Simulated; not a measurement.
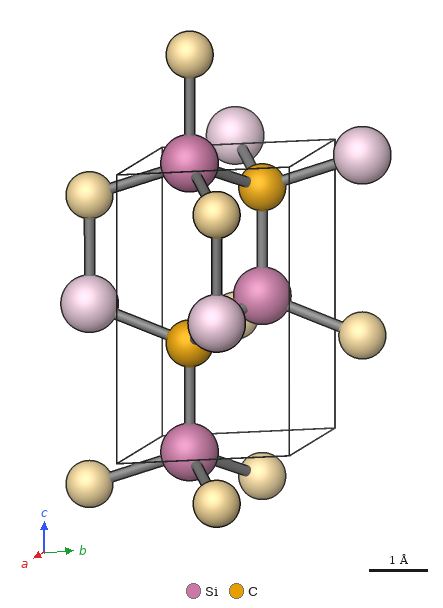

Ball-and-stick drawing of the structure, looking slightly off an axis. The parallelepiped is the unit cell. Neighbours across the faces are drawn wherever a bond reaches them, in fainter colours.

SiC, a = 3.075 Å, b = 3.098 Å, c = 5.048 Å, α = 90.00°, β = 90.00°, γ = 120.73°. Strictly the space group is P2_1 (No. 4, within 0.01 Å). It is a distorted form of a primitive hexagonal structure, space group P6_3mc (No. 186) within 0.25 Å: wurtzite. The cell started as a structure listed in the Materials Project. The cell was then strained or its atoms displaced on purpose. A calculation with the program used it as input.

This one geometry was computed with an electronic-structure code (DFT, plane waves, PAW) at three levels of theory: PBE, HSE06 and r2SCAN. It was relaxed with r2SCAN and then strained.

Question: Which level gives the highest pressure at this volume, and what does that say about its equilibrium volume?

Answer: Highest: PBE (3.5 GPa), which points to the largest equilibrium volume. Lowest, with the smallest volume: HSE06 (-1.2 GPa). Levels within 0.5 GPa of each other can't be told apart.

Question: How does the band gap change with the level of theory?

Answer: PBE: a gap of 2.20 eV, indirect; r2SCAN: a gap of 2.58 eV, indirect; HSE06: a gap of 3.09 eV, indirect.

Question: Collect the results in a table.

Answer:
| level | cutoff (eV) | k-mesh of the run's cell | gap (eV) | pressure (GPa) |
| --- | --- | --- | --- | --- |
| PBE | 420 | 12×12×6 | 2.20 | 3.5 |
| HSE06 | 420 | 6×6×4 | 3.09 | -1.2 |
| r2SCAN | 500 | 12×12×6 | 2.58 | 0.0 |

Gaps are taken on the k-mesh, the band path or extra points of each run.

Wall-clock times with 4 atoms in the input: PBE single point, 5.4 s; r2SCAN single point, 11 s; HSE06 single point, 34 s. They ran on 4 threads of Arm Neoverse V1. Launch command: `dft run input.yaml --threads 4 --pin off --max-ram 5529MiB --backend cpu --events-out ev --progress --plain --runs-dir out`. The times give a sense of scale, and aren't a controlled comparison. The hosts were shared, and the program was a development build.
